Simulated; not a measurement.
Si₅₃Ge (cell with a defect), 54 atoms, a = 11.60 Å, b = 11.60 Å, c = 11.60 Å, α = 60.00°, β = 60.00°, γ = 60.00°.

Computed with DFT PBE, scalar-relativistic, plane waves, PAW.

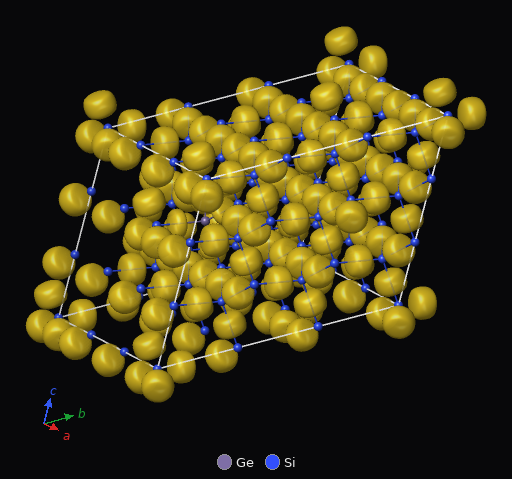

Si₅₃Ge (cell with a defect). Isosurface of the electron localisation function at 0.75 (yellow), seen slightly off an axis. Only the valence region is drawn (cores and ρ < 0.01 e/Å³ removed). Sticks mark near contacts.

**Where are the electrons localised?**

At this value the surface marks out four regions between bonded Ge–Si atoms (shared pairs) and 104 regions between bonded Si–Si atoms (shared pairs), counted in one cell of 54 atoms. Any copies at cell faces, edges or corners count once.

Values along some short contacts:
Si–Si (2.36 Å): the ELF peaks at about 0.95 between the atoms (a shared electron pair). Si–Ge (2.41 Å): the ELF peaks at about 0.95 between the atoms (a covalent bond).

The PBE relaxation behind this (54 atoms in its input) took 52 s of wall time on 8 threads of AMD EPYC (Zen 3), with a peak memory of 3.3 GiB. The host was shared, so the time is rough. The program was a development build.
